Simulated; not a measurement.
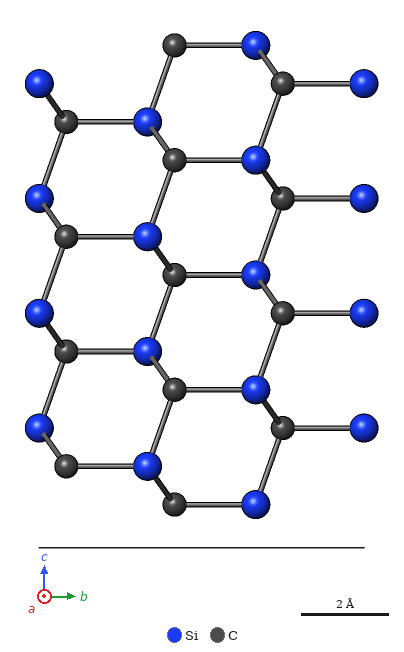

Reference structure: a (2 1 1) slab of SiC as cut from the relaxed bulk. Style: ball-and-stick. Shown: the 2 × 1 repeat of the cell, outlined in the plane, without the vacuum, along the a axis.

All numbers below come from DFT r2SCAN, scalar-relativistic, plane waves, PAW. Settings: plane-wave cutoff 500 eV; occupations gaussian; no spin polarisation. The k-mesh is chosen for each cell (12×12×12, 9×4×1). Smearing widths differ between the runs.

The variant: The atoms of the slab are relaxed at the bulk's in-plane cell.

The input:
```yaml
crystal:
  lattice:
    - [3.0803621761, 0.0, 0.0]
    - [0.0, 7.5453155543, 0.0]
    - [0.0, 0.0, 25.6706875893]
  atoms:
    - { symbol: Si, position: [0.5, 0.6666666667, 0.2921620223] }
    - { symbol: C, position: [0.5, 0.4166666667, 0.2921620223] }
    - { symbol: Si, position: [0.0, 0.3333333333, 0.3268016853] }
    - { symbol: C, position: [0.0, 0.0833333333, 0.3268016853] }
    - { symbol: Si, position: [0.5, 0.0, 0.3614413482] }
    - { symbol: C, position: [0.5, 0.75, 0.3614413482] }
    - { symbol: Si, position: [0.0, 0.6666666667, 0.3960810112] }
    - { symbol: C, position: [0.0, 0.4166666667, 0.3960810112] }
    - { symbol: Si, position: [0.5, 0.3333333333, 0.4307206741] }
    - { symbol: C, position: [0.5, 0.0833333333, 0.4307206741] }
    - { symbol: Si, position: [0.0, 0.0, 0.4653603371] }
    - { symbol: C, position: [0.0, 0.75, 0.4653603371] }
    - { symbol: Si, position: [0.5, 0.6666666667, 0.5] }
    - { symbol: C, position: [0.5, 0.4166666667, 0.5] }
    - { symbol: Si, position: [0.0, 0.3333333333, 0.5346396629] }
    - { symbol: C, position: [0.0, 0.0833333333, 0.5346396629] }
    - { symbol: Si, position: [0.5, 0.0, 0.5692793259] }
    - { symbol: C, position: [0.5, 0.75, 0.5692793259] }
    - { symbol: Si, position: [0.0, 0.6666666667, 0.6039189888] }
    - { symbol: C, position: [0.0, 0.4166666667, 0.6039189888] }
    - { symbol: Si, position: [0.5, 0.3333333333, 0.6385586518] }
    - { symbol: C, position: [0.5, 0.0833333333, 0.6385586518] }
    - { symbol: Si, position: [0.0, 0.0, 0.6731983147] }
    - { symbol: C, position: [0.0, 0.75, 0.6731983147] }
    - { symbol: Si, position: [0.5, 0.6666666667, 0.7078379777] }
    - { symbol: C, position: [0.5, 0.4166666667, 0.7078379777] }
basis:
  ecutwfc: 500
kpoints:
  mp_grid: { grid: [9, 4, 1] }
hamiltonian:
  xc: r2scan
scf:
  occupations: { method: gaussian, width: 0.05 }
output:
  forces: true
  eigenvalues: true
  write_density: true
  write_potential: true
  elf: true
  volumetric_format: npy
relax:
  adjacent_minimum: "off"
  f_tol: 0.02
  max_steps: 60
efield:
  axis: 3
  dipole_correction: true
  ramp_width: 0.04
```

Command:
```bash
dft run input.yaml --threads 4 --pin off --max-ram 10240MiB --backend cpu --events-out ev --progress --plain --runs-dir out
```

Q: Predict the response.

A: The surface energy (mean of the two faces) falls from 4.96 to 4.38 J/m². The top spacing, between the SiC and SiC planes, goes from 0.89 to 0.80 Å (−10.3 %), the bottom one (SiC to SiC) from 0.89 to 0.75 Å (−15.4 %). The top plane rumples by 0.22 Å. The cell doesn't change. The largest move relative to the layer's centre is that of Si25, 0.29 Å at 39° to the normal (−c side). Largest moves by element: Si 0.29 Å, C 0.27 Å. Some distances before and after: C–Si 1.886 → 1.723 to 2.069 Å.

Drawn alike, the variant:

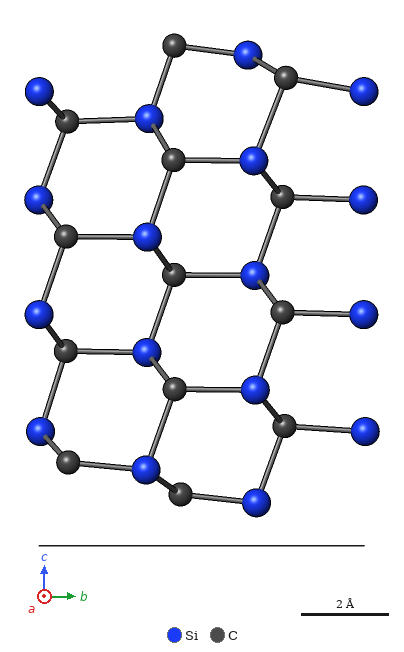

Wall times with 26 atoms in the input, where recorded: r2SCAN single point, 89 s; r2SCAN relaxation, 10 min. They ran on 4 threads of Arm Neoverse V1. The times give a sense of scale, and aren't a controlled comparison. The hosts were shared, and the program was a development build.
